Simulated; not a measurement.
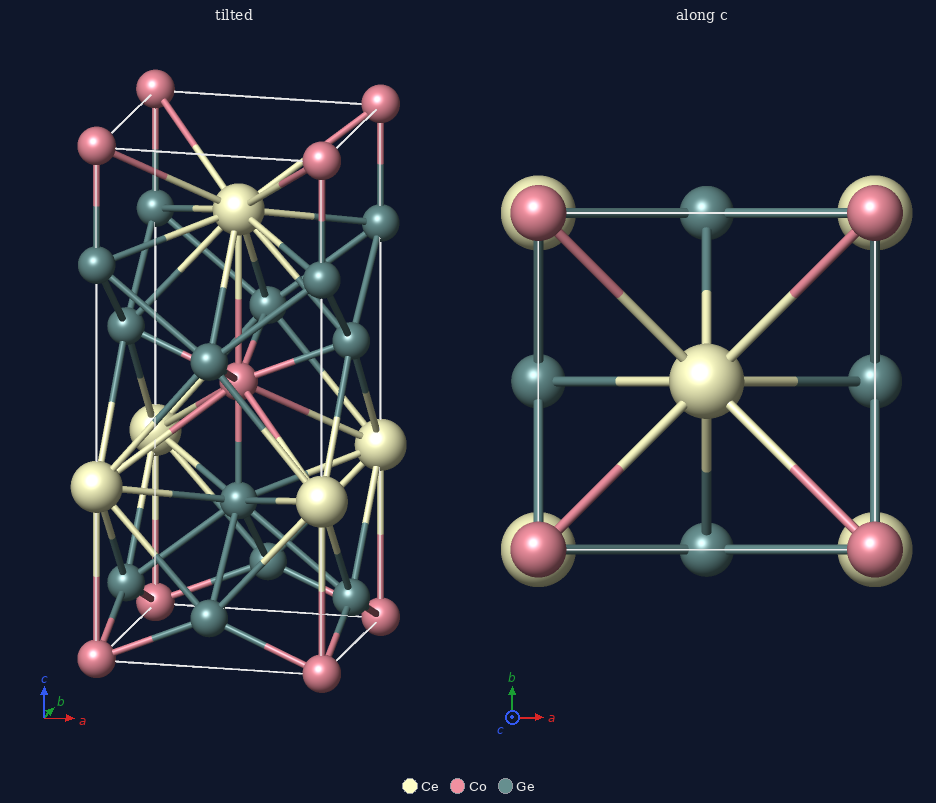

This ball-and-stick model is shown slightly off an axis and along the c axis. The frame is the conventional unit cell; atoms at its boundary are shown with their periodic copies.

**What is the formula unit?**

CeCoGe₃. The cell holds 2 Ce, 2 Co, 6 Ge, counting shared atoms by their share.

**What lattice type does the structure have?**

Body-centred tetragonal.

**Space group?**

I4mm (No. 107), with Ce on 2a, Co on 2a, Ge on 2a and Ge on 4b.

The structure comes from a structure as deposited in the Crystallography Open Database. Earlier steps of the study, as a rule a relaxation of our own, may have changed the cell and positions, so they can lie some per cent off the listed ones. It went into a calculation with the program.

Time and hardware: the PBE+U single point behind this (5 atoms in its input) took 30 s (wall time) on 4 threads of Arm Neoverse V2, with a peak memory of 0.84 GiB. The host was shared, and the program was a development build.
